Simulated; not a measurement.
Read the following structure.

```xyz
2
Lattice="2.4564 0.0000 0.0000 -1.2282 2.1273 0.0000 0.0000 0.0000 3.9695" Properties=species:S:1:pos:R:3 pbc="T T T"
Co    1.2282    0.7091    0.9924
Co    0.0000    1.4182    2.9771
```

Summarise the structure in words.

The element is cobalt. Its lattice is primitive hexagonal, its space group P6_3/mmc (No. 194). The arrangement is known as hexagonal close-packed (Mg type). The cell holds two atoms. Co bonds to twelve Co in an anticuboctahedral arrangement at 2.44 to 2.46 Å. The bonds build a three-dimensional framework.

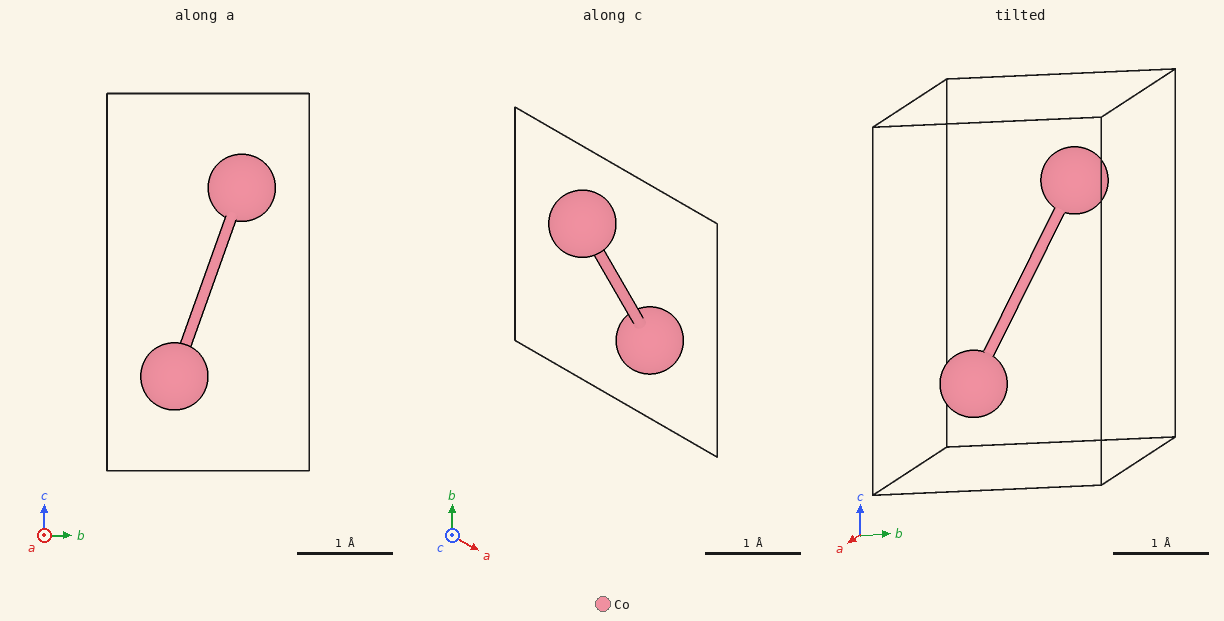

Shown here is a ball-and-stick view of the crystal, taken along the a axis, along the c axis and slightly off an axis. The edges of the conventional unit cell are marked.

The model was built from a structure based on an entry of the Materials Project. Earlier steps of the study may have refined or changed the cell and positions. It was the input of a calculation with the program.

Cost: a run of the PBEsol single point behind this (2 atoms in its input) took 30 s of wall time on one thread of Intel Xeon at 2.5 GHz (Skylake/Cascade Lake), with a peak memory of 0.42 GiB. The host was shared, so the time is rough. The program was a development build.
